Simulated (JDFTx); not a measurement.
**Ta: converge calculation**

Ta (Im-3m, 1 atom in the cell), computed with Kohn-Sham DFT of a periodic cell, BLYP, unnamed-code-NC-PBE, no spin polarisation (JDFTx 1.7.0 (patched build)).

The structure derives from an entry of the Crystallography Open Database.

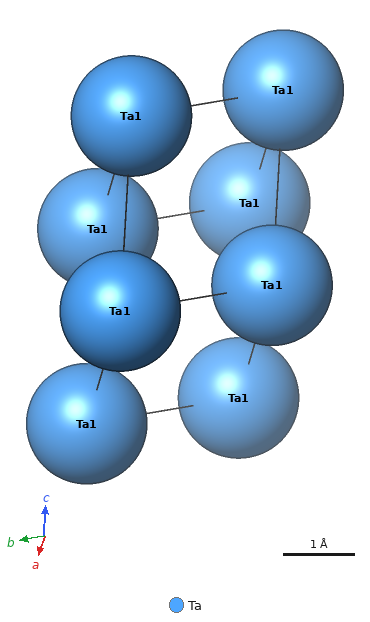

*The input geometry (spheres-only view of the cell of the calculation, seen at an oblique angle; atoms are numbered from 1 in the order of the input).*

### The input
```
lattice \
   -3.1204669551     3.1204669551     3.1204669551 \
    3.1204669551    -3.1204669551     3.1204669551 \
    3.1204669551     3.1204669551    -3.1204669551
coords-type Cartesian
ion Ta     0.0000000000     0.0000000000     0.0000000000 1

ion-species pseudo/Ta.upf
elec-cutoff 37
elec-ex-corr gga-x-b88 gga-c-lyp
kpoint-folding 11 11 11
elec-smearing Cold 0.0027561992
elec-n-bands 20
electronic-SCF nIterations 100 energyDiffThreshold 1e-09
electronic-minimize nIterations 30 energyDiffThreshold 1e-7
forces-output-coords Cartesian

dump-name run.$VAR
dump End Ecomponents EigStats BandEigs Kpoints Forces Stress
```

Hardware: 1 thread of Arm Neoverse V1, 24 GiB of memory available, shared host.

Run as:
```bash
jdftx -c 1 -i Ta.in -o Ta.out
```

### What the program printed
```
*************** JDFTx 1.7.0 (patched build) ***************

Input parsed successfully to the following command list (including defaults):
[... the input with its defaults ...]

---------- Setting up symmetries ----------

Found 48 point-group symmetries of the bravais lattice
Found 48 space-group symmetries with basis
Applied RMS atom displacement 0 bohrs to make symmetries exact.

---------- Initializing the Grid ----------
R =
[     -3.12047      3.12047      3.12047  ]
[      3.12047     -3.12047      3.12047  ]
[      3.12047      3.12047     -3.12047  ]
unit cell volume = 121.54
G =
[ 4.28637e-17    1.00677    1.00677  ]
[    1.00677 4.28637e-17    1.00677  ]
[    1.00677    1.00677 4.28637e-17  ]
Minimum fftbox size, Smin = [  32  32  32  ]
Chosen fftbox size, S = [  32  32  32  ]

---------- Exchange Correlation functional ----------
Initialized LibXC exchange functional 'Becke 88'
Initialized LibXC correlation functional 'Lee, Yang & Parr'

---------- Setting up pseudopotentials ----------
Width of ionic core gaussian charges (only for fluid interactions / plotting) set to 0

Reading pseudopotential file 'pseudo/Ta.upf':
  'Ta' pseudopotential, 'PBE' functional
  the unnamed code make-channels, of a published file: Generated using ONCVPSP code by D. R. Hamann

Initialized 1 species with 1 total atoms.

Folded 1 k-points by 11x11x11 to 1331 k-points.

---------- Setting up k-points, bands, fillings ----------
Reduced to 56 k-points under symmetry.
Computing the number of bands and number of electrons
Calculating initial fillings.
nElectrons:  27.000000   nBands: 20   nStates: 56

----- Setting up reduced wavefunction bases (one per k-point) -----
average nbasis = 1305.711 , ideal nbasis = 1306.518

---------- Setting up ewald sum ----------
Optimum gaussian width for ewald sums = 1.948352 bohr.
Real space sum over 2197 unit cells with max indices [  6  6  6  ]
Reciprocal space sum over 2197 terms with max indices [  6  6  6  ]

---------- Allocating electronic variables ----------
Initializing wave functions:  linear combination of atomic orbitals
Note: number of bands (20) exceeds available atomic orbitals (17)
Ta pseudo-atom occupations:   s ( 2 2 )  p ( 6 )  d ( 3 )  f ( 14 )
	FillingsUpdate:  mu: +1.006353129  nElectrons: 27.000000
LCAOMinimize: Iter:   0  F: -263.6651924948404258  |grad|_K:  2.360e-04  alpha:  1.000e+00
	FillingsUpdate:  mu: +1.008497532  nElectrons: 27.000000
LCAOMinimize: Iter:   1  F: -263.6656642949352545  |grad|_K:  5.677e-06  alpha:  7.509e-01  linmin:  2.297e-02  cgtest: -1.693e-01
	FillingsUpdate:  mu: +1.008487160  nElectrons: 27.000000
LCAOMinimize: Iter:   2  F: -263.6656646448599304  |grad|_K:  9.826e-07  alpha:  1.003e+00  linmin: -4.025e-04  cgtest:  1.968e-01
LCAOMinimize: Encountered beta<0, resetting CG.
	FillingsUpdate:  mu: +1.008478323  nElectrons: 27.000000
LCAOMinimize: Iter:   3  F: -263.6656646529256705  |grad|_K:  2.544e-08  alpha:  7.460e-01  linmin:  6.319e-05  cgtest: -1.040e-03
LCAOMinimize: Converged (|Delta F|<1.000000e-06 for 2 iters).

-------- Electronic minimization -----------
Will mix electronic density at each iteration.
	FillingsUpdate:  mu: +1.008478323  nElectrons: 27.000000
	FillingsUpdate:  mu: +1.003993944  nElectrons: 27.000000
SCF: Cycle:  0   F: -263.680182848222671   dF: -1.452e-02   |Residual|: 1.681e-02   |deigs|: 1.044e-01
	FillingsUpdate:  mu: +1.002360817  nElectrons: 27.000000
SCF: Cycle:  1   F: -263.680593507185733   dF: -4.107e-04   |Residual|: 5.926e-03   |deigs|: 5.408e-03
	FillingsUpdate:  mu: +1.001670449  nElectrons: 27.000000
SCF: Cycle:  2   F: -263.680621430678571   dF: -2.792e-05   |Residual|: 2.371e-03   |deigs|: 2.050e-03
	FillingsUpdate:  mu: +1.001613776  nElectrons: 27.000000
SCF: Cycle:  3   F: -263.680621991320379   dF: -5.606e-07   |Residual|: 6.748e-04   |deigs|: 1.544e-04
	FillingsUpdate:  mu: +1.001592903  nElectrons: 27.000000
SCF: Cycle:  4   F: -263.680622178716817   dF: -1.874e-07   |Residual|: 3.353e-04   |deigs|: 1.040e-04
	FillingsUpdate:  mu: +1.001585144  nElectrons: 27.000000
SCF: Cycle:  5   F: -263.680622219091219   dF: -4.037e-08   |Residual|: 2.229e-04   |deigs|: 7.168e-05
	FillingsUpdate:  mu: +1.001585063  nElectrons: 27.000000
SCF: Cycle:  6   F: -263.680622229053768   dF: -9.963e-09   |Residual|: 8.922e-05   |deigs|: 1.634e-05
	FillingsUpdate:  mu: +1.001585655  nElectrons: 27.000000
SCF: Cycle:  7   F: -263.680622231128211   dF: -2.074e-09   |Residual|: 3.973e-05   |deigs|: 7.513e-06
	FillingsUpdate:  mu: +1.001586253  nElectrons: 27.000000
SCF: Cycle:  8   F: -263.680622231653672   dF: -5.255e-10   |Residual|: 9.066e-06   |deigs|: 7.166e-06
	FillingsUpdate:  mu: +1.001586075  nElectrons: 27.000000
SCF: Cycle:  9   F: -263.680622231730183   dF: -7.651e-11   |Residual|: 3.098e-06   |deigs|: 4.564e-06
SCF: Converged (|Delta E|<1.000000e-09 for 2 iters).

Setting wave functions to eigenvectors of Hamiltonian
WARNING: the partial cores' own exchange and correlation, taken off the total, pulls at atoms by up to 2.1e-30 Eh/a0
   and adds 15157.460 GPa to the pressure: cores overlap, or the grid is coarse for them. See exc-core.

# Stress tensor in Cartesian coordinates [Eh/a0^3]:
[    -0.515488            0            0  ]
[            0    -0.515488            0  ]
[            0            0    -0.515488  ]

# Ionic positions in cartesian coordinates:
ion Ta   0.000000000000000   0.000000000000000   0.000000000000000 1

# Forces in Cartesian coordinates:
force Ta  -0.000000000000000  -0.000000000000000  -0.000000000000000 1

# Energy components:
   Eewald =     -212.5484120538281445
       EH =       65.6687569317432462
     Eloc =     -170.1592353833075890
      Enl =      -60.8451540836414324
      Exc =      -49.0171024056824720
 Exc_core =       32.5414279567777029
       KE =      130.6788608671668896
-------------------------------------
     Etot =     -263.6808581707717849
       TS =       -0.0002359390416207
-------------------------------------
        F =     -263.6806222317301831

IonicMinimize: Iter:   0  F: -263.680622231730183  |grad|_K:  0.000e+00
IonicMinimize: Converged (|grad|_K<1.000000e-04).

#--- Lowdin population analysis ---
# oxidation-state Ta +0.062

Dumping 'run.eigStats' ...
	eMin: -1.464890 at state 0 ( [ +0.000000 +0.000000 +0.000000 ] spin 0 )
	HOMO: +0.998486 at state 28 ( [ +0.090909 +0.363636 -0.363636 ] spin 0 )
	mu  : +1.001586
	LUMO: +1.001409 at state 33 ( [ +0.090909 -0.454545 -0.454545 ] spin 0 )
	eMax: +1.733799 at state 26 ( [ +0.090909 +0.272727 -0.272727 ] spin 0 )
	HOMO-LUMO gap: +0.002923
	Optical gap  : +0.012215 at state 27 ( [ +0.090909 +0.272727 -0.181818 ] spin 0 )
Done!
```

### Results in brief

| quantity | value |
| --- | --- |
| outcome | converged |
| space group (tolerance 0.01 Å) | Im-3m (229) |
| electrons treated | 27 |
| free energy | −7175.1153 eV |
| Fermi energy | 27.255 eV |
| gap on the k-point mesh | none (metallic) |
| pressure | 15166.18 GPa |
| largest force (length of the vector) | under 0.001 eV/Å |
| wall time | 35 s |
| peak memory | 0.09 GiB |

### Notes

Settings noted for this run: smearing_width set to 0.15. The settings depart from the standard set-up of this series, which can bear on the numbers. Notes on the run: WARNING: the partial cores' own exchange and correlation, taken off the total, pulls at atoms by up to 2.1e-30 Eh/a0. Spin–orbit coupling is left out, which matters for Ta.
